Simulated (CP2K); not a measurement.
**A series of single points on C**

System: C (2 atoms in the cell).
Method: Kohn-Sham DFT of a periodic cell, PBEsol, GTH-PBE with UZH-TZVP basis, no spin polarisation (CP2K 2026.2).

The 6 runs differ only in the geometry, by an even scaling of the cell at fixed fractional positions. The structure derives from an entry of the Crystallography Open Database.

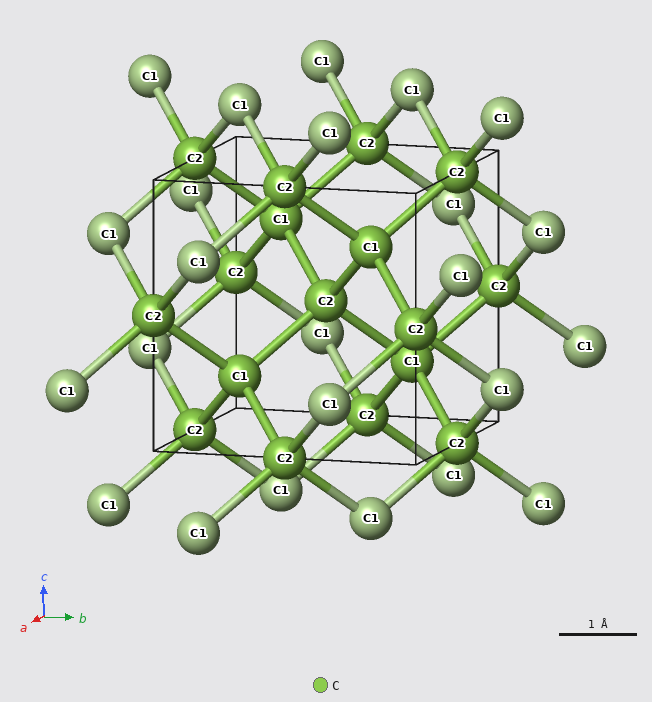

Figure 1. The structure of run 4 (ball-and-stick view of the cell 4 times as large as that of the calculation, set on its symmetry axes, seen slightly off an axis; neighbours outside the cell are drawn fainter; atoms are numbered from 1 in the order of the input).

### Input of run 4
```
&GLOBAL
  PROJECT c_eos
  RUN_TYPE ENERGY_FORCE
  PRINT_LEVEL LOW
&END GLOBAL
&FORCE_EVAL
  METHOD QS
  STRESS_TENSOR ANALYTICAL
  &DFT
    BASIS_SET_FILE_NAME BASIS_MOLOPT_UZH
    POTENTIAL_FILE_NAME POTENTIAL_UZH
    WFN_RESTART_FILE_NAME previous-RESTART.kp
    &MGRID
      CUTOFF 450
      REL_CUTOFF 60
      NGRIDS 4
    &END MGRID
    &QS
      METHOD GPW
      EPS_DEFAULT 1.0E-10
    &END QS
    &KPOINTS
      SCHEME MONKHORST-PACK 13 13 13
      GAMMA_CENTERED T
      SYMMETRY T
      SYMMETRY_BACKEND SPGLIB
    &END KPOINTS
    &SCF
      SCF_GUESS RESTART
      EPS_SCF 1.0E-6
      MAX_SCF 100
      ADDED_MOS 10
      CHOLESKY OFF
      EPS_EIGVAL 1.0E-7
      &DIAGONALIZATION ON
        ALGORITHM STANDARD
      &END DIAGONALIZATION
      &MIXING ON
        METHOD BROYDEN_MIXING
        ALPHA 0.4
        BETA 1.5
        NBUFFER 8
      &END MIXING
      &SMEAR ON
        METHOD FERMI_DIRAC
        ELECTRONIC_TEMPERATURE [K] 580.226
      &END SMEAR
    &END SCF
    &XC
      &XC_FUNCTIONAL
        &GGA_X_PBE_SOL
        &END GGA_X_PBE_SOL
        &GGA_C_PBE_SOL
        &END GGA_C_PBE_SOL
      &END XC_FUNCTIONAL
    &END XC
    &PRINT
      &KPOINTS ON
      &END KPOINTS
      &MULLIKEN ON
      &END MULLIKEN
      &MO ON
        ENERGIES T
        OCCUPATION_NUMBERS T
        &EACH
          QS_SCF 0
        &END EACH
        ADD_LAST NUMERIC
      &END MO
    &END PRINT
  &END DFT
  &SUBSYS
    &CELL
      A 2.5387689516 0.0000000000 0.0000000000
      B 1.2693844758 2.1986384064 0.0000000000
      C 1.2693844758 0.7328794688 2.0728961687
      PERIODIC XYZ
    &END CELL
    &COORD
      SCALED
      C   0.7500000000 0.7500000000 0.7500000000
      C   0.5000000000 0.5000000000 0.5000000000
    &END COORD
    &KIND C
      BASIS_SET TZVP-MOLOPT-PBE-GTH-q4
      POTENTIAL GTH-PBE-q4
    &END KIND
    &PRINT
      &ATOMIC_COORDINATES ON
      &END ATOMIC_COORDINATES
      &CELL ON
      &END CELL
      &SYMMETRY ON
      &END SYMMETRY
    &END PRINT
  &END SUBSYS
  &PRINT
    &FORCES ON
    &END FORCES
    &STRESS_TENSOR ON
    &END STRESS_TENSOR
  &END PRINT
&END FORCE_EVAL
```

Command:
```bash
OMP_NUM_THREADS=1 cp2k.psmp -i c_eos.inp -o c_eos.out
```

Lattice vectors (Å) and fractional positions of run 4:
```
   2.538769    0.000000    0.000000
   1.269384    2.198638    0.000000
   1.269384    0.732879    2.072896
C   0.750000  0.750000  0.750000
C   0.500000  0.500000  0.500000
```

Run 2 differs from it as follows:
```diff
-      A 2.5387689516 0.0000000000 0.0000000000
-      B 1.2693844758 2.1986384064 0.0000000000
-      C 1.2693844758 0.7328794688 2.0728961687
+      A 2.4879798887 0.0000000000 0.0000000000
+      B 1.2439899444 2.1546537878 0.0000000000
+      C 1.2439899444 0.7182179293 2.0314270726
```

### Results, with one run withheld

```tsv
run	volume per atom (Å³)	free energy per atom, from the lowest run given (meV)	pressure (GPa)	gap on the mesh (eV)
1	5.332	29.44	31.20	4.54
2	5.445	?	?	?
3	5.558	0.89	9.79	4.44
4	5.785	0.00	−7.98	4.35
5	5.899	8.42	−15.69	4.31
6	6.012	22.06	−22.72	4.27
```

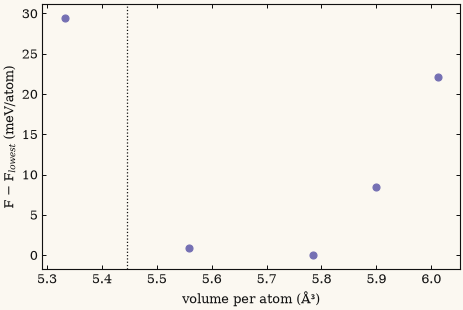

Figure 2. Free energy per atom of the runs given; the dotted line marks run 2.

Estimate the energy of run 2 from the others.

A cubic polynomial in V^(−2/3) (the Birch–Murnaghan form), fitted to the 5 runs given, misses them by at most 0.03 meV per atom. With x = V^(−2/3) − 0.31308 Å⁻², it reads F = −2.5057 − 399.17 x + 1.79e+05 x² − 72887 x³ (meV per atom). At run 2 it gives 11.39 meV per atom, and the run itself gives 11.37. The slope of the fit gives a pressure −dF/dV of 20.06 GPa there, and the run prints 19.99 GPa. The two needn't agree exactly: the fit is approximate, and the printed stress is taken on a finite basis. The fit has its minimum at 5.678 Å³ per atom, where V d²F/dV² gives 443 GPa: the bulk modulus at this level, since symmetry fixes the shape and the positions. The gap on the mesh goes, without turning, from 4.54 eV in run 1 to 4.27 eV in run 6; run 2 has 4.49 eV. These are gaps of this functional on this mesh, which can miss the band edges; they aren't the measured gap.

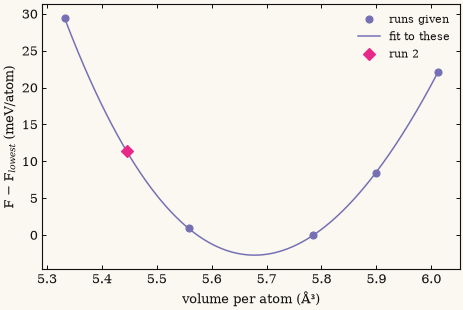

Figure 3. The fit and the withheld run.

### Some lines of the output (run 2)
```
[...]
 MO| Band gap:            0.435707 a.u.         11.856196 eV
 MO| Band gap:            0.434422 a.u.         11.821231 eV
 MO| Band gap:            0.429707 a.u.         11.692911 eV
 MO| Band gap:            0.424407 a.u.         11.548707 eV
 MO| Band gap:            0.419937 a.u.         11.427078 eV
 MO| Band gap:            0.415984 a.u.         11.319510 eV
 MO| Band gap:            0.419803 a.u.         11.423431 eV
 MO| Band gap:            0.434153 a.u.         11.813907 eV
 MO| Band gap:            0.431208 a.u.         11.733754 eV
 MO| Band gap:            0.429801 a.u.         11.695493 eV
 MO| Band gap:            0.431115 a.u.         11.731233 eV
 MO| Band gap:            0.435018 a.u.         11.837455 eV
 MO| Band gap:            0.438254 a.u.         11.925489 eV
 MO| Band gap:            0.433059 a.u.         11.784135 eV
```

Cost: 6 timed runs behind this (PBEsol single point; inputs of 2 atoms) needed 63 s to 1.7 min of wall time each (median 86 s), on one thread of Arm Neoverse V2. The hosts were shared with other jobs.
